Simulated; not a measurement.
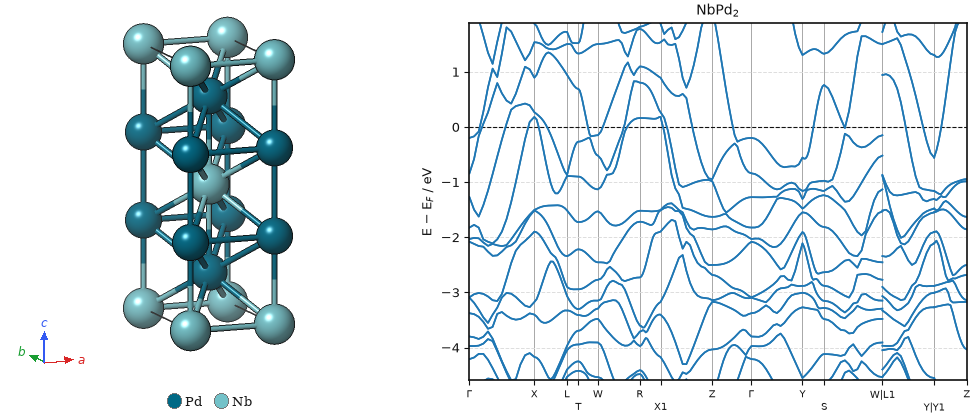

Band structure, beside the structure. Energies are counted from the Fermi level.

This input was run:

```yaml
crystal:
  lattice:
    - [-1.417614195, 1.972290155, 4.22046575]
    - [1.417614195, -1.972290155, 4.22046575]
    - [1.417614195, 1.972290155, -4.22046575]
  atoms:
    - { symbol: Pd, position: [0.33342373, 0.33342373, 0.0] }
    - { symbol: Pd, position: [0.66657627, 0.66657627, 0.0] }
    - { symbol: Nb, position: [0.0, 0.0, 0.0] }
hamiltonian:
  xc: pbesol
  pseudopotentials: { kind: paw_fr }
magnetization:
  noncollinear: true
  spin_orbit: true
kpoints:
  mp_grid: { grid: [11, 11, 11] }
  band_path:
    path:
      - [[0.0, 0.0, 0.0], [-0.2782056008, 0.2782056008, 0.2782056008], [-0.4736095962, 0.4736095962, 0.0828016054], [-0.5, 0.5, 0.0], [-0.75, 0.25, 0.25], [-0.5, 0.0, 0.5], [-0.7217943992, -0.2782056008, 0.7217943992], [-0.5, -0.5, 0.5], [0.0, 0.0, 0.0], [-0.3045960046, 0.3045960046, -0.3045960046], [-0.5, 0.0, 0.0], [-0.75, 0.25, 0.25]]
      - [[-0.5263904038, 0.5263904038, -0.0828016054], [-0.3045960046, 0.3045960046, -0.3045960046]]
      - [[-0.6954039954, -0.3045960046, 0.3045960046], [-0.5, -0.5, 0.5]]
    npoints: 14
scf:
  occupations: { method: fermi_dirac, width: 0.05 }
  n_extra_bands: 7
output:
  forces: true
  stress: true
  eigenvalues: true
  fatbands: false
```

System: NbPd$_{2}$, space group Immm (No. 71), 3 atoms in the primitive cell.

Computed with an electronic-structure code: PBEsol, built-in PAW, spin-orbit coupling, no magnetisation, 11×11×11 k mesh, 420 eV cutoff, Fermi-Dirac smearing of 0.05 eV.

Q: Does this material conduct, going by its bands?

A: A metal: bands cross the Fermi level along this path.

The PAW data sets were made with another functional. The k mesh is thin for a metal, so its Fermi level is uncertain. The cell is at −6 GPa in this functional. The cell comes from a database of computed structures, and whether it is the stable form of this composition wasn't checked. Bands are joined in order of energy, so crossings between the computed points show as kinks or gaps. In reduced coordinates of the cell that was run, X is (−0.278, 0.278, 0.278), L is (−0.474, 0.474, 0.083), T is (−0.5, 0.5, 0), W is (−0.75, 0.25, 0.25), R is (−0.5, 0, 0.5), X1 is (−0.722, −0.278, 0.722), Z is (−0.5, −0.5, 0.5), Y is (−0.305, 0.305, −0.305), S is (−0.5, 0, 0), L1 is (−0.526, 0.526, −0.083) and Y1 is (−0.695, −0.305, 0.305).

Time and hardware: a run of the PBEsol band structure with spin-orbit coupling behind this (3 atoms in its input) took 58 s of wall time on 2 threads of Intel Xeon Platinum 8375C (Ice Lake), with a peak memory of 1.1 GiB. Launch command: `dft run input.yaml --threads 2 --pin off --max-ram 5632MiB --backend cpu --events-out ev --progress --plain --runs-dir out`. The host was shared, so the time is rough. The program was a development build.
